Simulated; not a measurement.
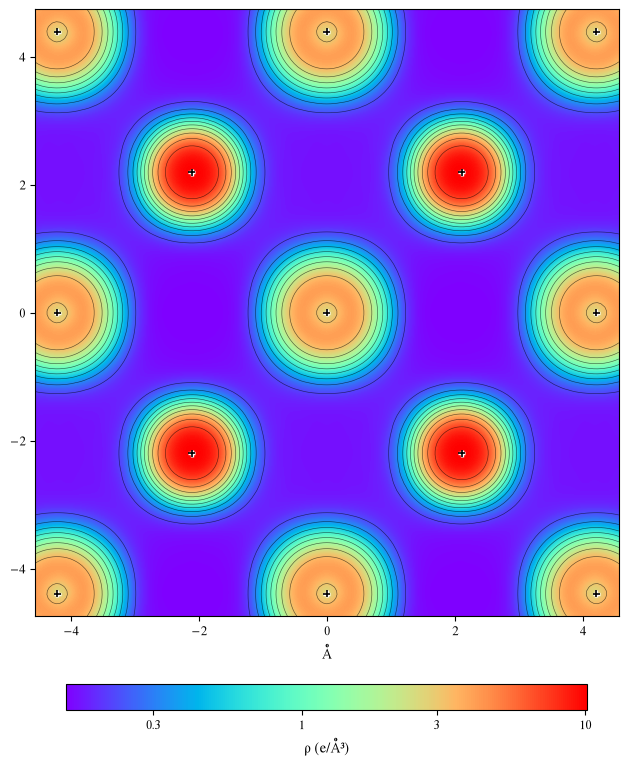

The valence pseudo-density on a plane through atoms (crosses mark nuclei in the plane).

These are results of an electronic-structure code, DFT r2SCAN, scalar-relativistic, plane waves, PAW, not measurements.

Candidates:
A. W, a = 3.20 Å, b = 3.20 Å, c = 3.20 Å, α = 90.00°, β = 90.00°, γ = 90.00°. Space group Im-3m; changed on purpose from its base cell (volume × 1.03); computed pressure about −9 GPa in this cell.
B. ZrTi, a = 3.10 Å, b = 3.10 Å, c = 4.21 Å, α = 90.00°, β = 90.00°, γ = 90.00°. Space group P4/mmm; a cell that goes back to a database of computed crystals (as listed there, or changed since), not necessarily the ambient phase; computed without spin polarisation.

Q: Which system is this?

A: Candidate B: ZrTi on the (110) plane of the conventional cell, which holds Zr and Ti. Zr–Ti (3.04 Å): ρ is about 0.18 e/Å³ halfway.

Cost: of two timed runs behind this (r2SCAN single point), the shorter took 5.8 s of wall time and the longer 58 s, on one thread of Arm Neoverse V2 (where recorded). Some hosts were shared, so the times are rough. The program was a development build.
